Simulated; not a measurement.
# Pt (P-1): further runs, part 2 of 2

The steps go on from the part before.

### Step 4. Relaxation of cell and atoms, PBE+D3(BJ)-ATM (cell sheared at random, sigma 0.01, atoms nudged by 0.01 Å)

input.yaml

```yaml
crystal:
  lattice:
    - [-1.5821724, 1.58498199, 1.58465529]
    - [1.60291519, -1.57977957, 1.60019566]
    - [1.56748235, 1.56508952, -1.57945287]
  atoms:
    - { symbol: Pt, position: [0.0, 0.0, 0.0] }
hamiltonian:
  xc: pbe
  pseudopotentials: { kind: paw }
  dispersion: d3bjatm
kpoints:
  mp_grid: { grid: [12, 12, 12] }
scf:
  occupations: { method: fermi_dirac, width: 0.05 }
output:
  forces: true
  stress: true
  eigenvalues: true
  write_density: true
  write_potential: true
  elf: true
  volumetric_format: npy
relax:
  f_tol: 0.01
  max_steps: 40
  cell: { stress_tol: 0.05 }
```

Launch:

```
dft run input.yaml --threads 2 --pin off --max-ram 5632MiB --backend cpu --events-out ev --progress --plain --runs-dir out
```

Wall time 80 s (2 threads of Arm Neoverse V2, shared host); peak memory 0.47 GiB.

It converged, with:

| Quantity | Value |
| --- | --- |
| Free energy | -12523.6717 eV |
| Relaxed volume | 15.45 Å³/atom |
| Relaxed cell | a = 2.744 Å, b = 2.744 Å, c = 2.744 Å, α = 104.24°, β = 120.54°, γ = 104.23° |
| Space group after relaxing (to 0.05 Å) | I4/mmm (No. 139) |
| Energy gained by relaxing | 100.3 meV/atom |
| Ionic steps | 13 |
| Pressure after relaxing | 0.0 GPa |
| Band gap on the k mesh | none (metal or under the smearing width) |

The path:
| step | energy change (eV) | largest force (eV/Å) | volume (Å³) |
| --- | --- | --- | --- |
| 1 | 0.0000 | 0.0000 | 15.90 |
| 2 | -0.0125 | 0.0000 | 15.50 |
| 3 | -0.0139 | 0.0000 | 15.42 |
| 4 | -0.0272 | 0.0000 | 15.20 |
| 5 | -0.0589 | 0.0000 | 14.97 |
| 6 | -0.0873 | 0.0000 | 15.28 |
| 7 | -0.0970 | 0.0000 | 15.39 |
| 8 | -0.0999 | 0.0000 | 15.45 |
| 9 | -0.1004 | 0.0000 | 15.45 |
| 10 | -0.1004 | 0.0000 | 15.45 |
| 11 | -0.1003 | 0.0000 | 15.45 |
| 12 | -0.1003 | 0.0000 | 15.45 |
| 13 | -0.1003 | 0.0000 | 15.45 |

Final structure:
```
Pt
1.0
    -1.68545    1.35951    1.68506
     1.68545   -1.36010    1.68459
     1.68410    1.36177   -1.68458
Pt
1
Direct
  0.00000 0.00000 0.00000
```

Levels at points of the mesh, in eV from the Fermi level:
```tsv
k point	band 5	band 6	band 7	band 8	band 9	band 10	band 11	band 12	band 13
(0.00, 0.00, 0.00)	-9.97	-4.91	-3.19	-2.84	-2.84	-0.44	15.51	15.51	20.56
(0.00, 0.00, -0.50)	-6.95	-5.84	-1.63	0.34	0.56	0.67	7.22	12.50	14.21
(0.00, -0.50, 0.00)	-7.33	-3.66	-3.30	-1.58	-0.86	0.57	5.06	14.90	19.64
(0.00, -0.50, -0.50)	-6.95	-5.83	-1.63	0.34	0.56	0.67	7.22	12.50	14.21
(-0.50, 0.00, 0.00)	-6.95	-5.83	-1.63	0.34	0.56	0.67	7.22	12.50	14.21
(-0.50, 0.00, -0.50)	-7.33	-3.66	-3.30	-1.58	-0.86	0.57	5.06	14.90	19.64
(-0.50, -0.50, 0.00)	-6.95	-5.84	-1.63	0.34	0.56	0.67	7.22	12.50	14.21
(-0.50, -0.50, -0.50)	-6.83	-6.54	0.18	0.18	0.71	5.46	5.46	11.70	12.39
```

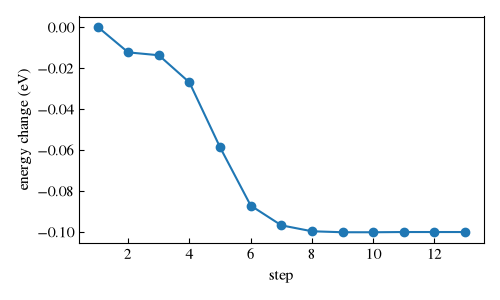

Energy along the run.

The maps below are laid out on the conventional cell.

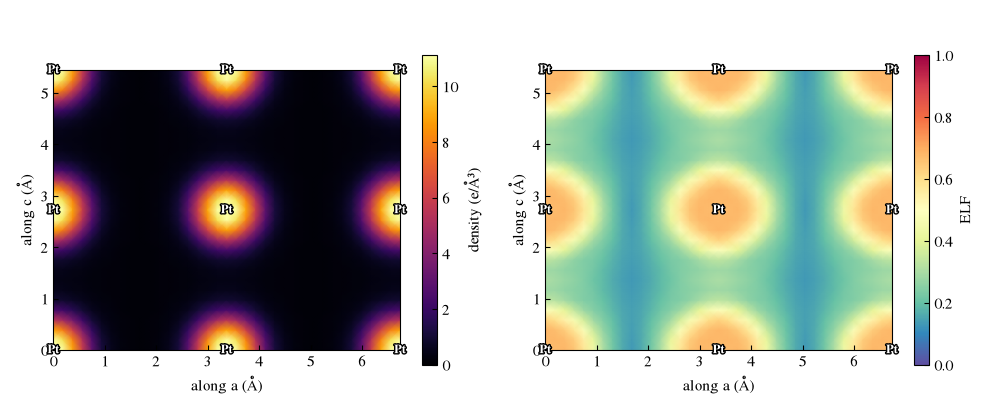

Density (left) and ELF (right) in the ac plane at y = 0.000 (fractional), which holds Pt. Only atoms in the plane are labelled. Both are smooth pseudo-fields of the valence electrons: close to the nuclei they are not physical.

Caveat: the plane-wave basis is chosen anew once the cell has moved, so the energies of steps on either side of that aren't comparable; pairwise dispersion overbinds metals, which lowers pressure and volume. The run has no spin-orbit coupling, so splittings on Pt are missing.

### Step 5. Relaxation of cell and atoms, PBE+D4 (cell sheared at random, sigma 0.01, atoms nudged by 0.01 Å)

input.yaml: that of step 4 with these lines changed.

```diff
@@ -10,3 +10,3 @@
   pseudopotentials: { kind: paw }
-  dispersion: d3bjatm
+  dispersion: d4
 kpoints:
@@ -19,6 +19,2 @@
   eigenvalues: true
-  write_density: true
-  write_potential: true
-  elf: true
-  volumetric_format: npy
 relax:
```

Launch:

```
dft run input.yaml --threads 2 --pin off --max-ram 5632MiB --backend cpu --events-out ev --progress --plain --runs-dir out
```

It took 80 s on 2 threads of Arm Neoverse V2, shared host; peak memory 0.47 GiB.

It converged, with:

```
Free energy                            : -12523.7724 eV
Relaxed volume                         : 15.38 Å³/atom
Relaxed cell                           : a = 2.739 Å, b = 2.739 Å, c = 2.739 Å, α = 104.25°, β = 120.52°, γ = 104.25°
Space group after relaxing (to 0.05 Å) : I4/mmm (No. 139)
Energy gained by relaxing              : 104.5 meV/atom
Ionic steps                            : 15
Pressure after relaxing                : 0.0 GPa
Band gap on the k mesh                 : none (metal or under the smearing width)
```

The path:
```
step  energy change (eV)  largest force (eV/Å)  volume (Å³)
   1              0.0000                0.0000        15.90
   2             -0.0161                0.0000        15.44
   3             -0.0177                0.0000        15.34
   4             -0.0292                0.0000        15.08
   5             -0.0553                0.0000        14.76
   6             -0.0818                0.0000        14.86
   7             -0.1015                0.0000        15.40
   8             -0.1039                0.0000        15.39
   9             -0.1046                0.0000        15.38
  10             -0.1046                0.0000        15.37
  11             -0.1047                0.0000        15.37
  12             -0.1045                0.0000        15.37
  13             -0.1045                0.0000        15.38
  14             -0.1045                0.0000        15.38
  15             -0.1045                0.0000        15.38
```

Final structure:
```
Pt
1.0
    -1.68256    1.35783    1.68213
     1.68256   -1.35842    1.68165
     1.68121    1.36007   -1.68165
Pt
1
Direct
  0.00000 0.00000 0.00000
```

Levels at points of the mesh, in eV from the Fermi level:
```tsv
k point	band 5	band 6	band 7	band 8	band 9	band 10	band 11	band 12	band 13
(0.00, 0.00, 0.00)	-10.02	-4.94	-3.21	-2.86	-2.86	-0.44	15.51	15.51	20.56
(0.00, 0.00, -0.50)	-7.00	-5.88	-1.65	0.34	0.56	0.65	7.26	12.51	14.24
(0.00, -0.50, 0.00)	-7.38	-3.69	-3.32	-1.59	-0.88	0.58	5.10	14.89	19.67
(0.00, -0.50, -0.50)	-7.00	-5.88	-1.65	0.34	0.56	0.65	7.26	12.51	14.24
(-0.50, 0.00, 0.00)	-7.00	-5.88	-1.65	0.34	0.56	0.65	7.26	12.51	14.24
(-0.50, 0.00, -0.50)	-7.38	-3.69	-3.32	-1.59	-0.88	0.58	5.10	14.89	19.67
(-0.50, -0.50, 0.00)	-7.00	-5.88	-1.65	0.34	0.56	0.65	7.26	12.51	14.24
(-0.50, -0.50, -0.50)	-6.88	-6.59	0.18	0.18	0.72	5.47	5.47	11.77	12.40
```

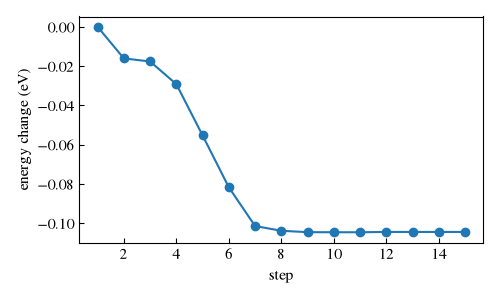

Energy along the run.

Caveat: the plane-wave basis is chosen anew once the cell has moved, so the energies of steps on either side of that aren't comparable; pairwise dispersion overbinds metals, which lowers pressure and volume. Spin-orbit coupling is left out, which matters for the levels of Pt.

### Step 6. The runs side by side

```tsv
level	gap on the mesh (eV)	pressure (GPa)	relaxed volume (Å³/atom)
PBE	none	0.0	15.81
PBE+D3(BJ)	none	0.0	15.32
PBE+D3(BJ)-ATM	none	0.0	15.45
PBE+D4	none	0.0	15.38
```

Alike in all rows: task relaxation of cell and atoms; potentials or basis built-in PAW; no spin polarisation; cell relaxed from: cell sheared at random, sigma 0.01, atoms nudged by 0.01 Å; k mesh 12 × 12 × 12; cutoff (eV) 420; smearing fermi-dirac 0.05 eV.

Caveats: the plane-wave basis is chosen anew once the cell has moved, so the energies of steps on either side of that aren't comparable; pairwise dispersion overbinds metals, which lowers pressure and volume (some runs).

Absolute energies hang on the potentials; compare differences alone.
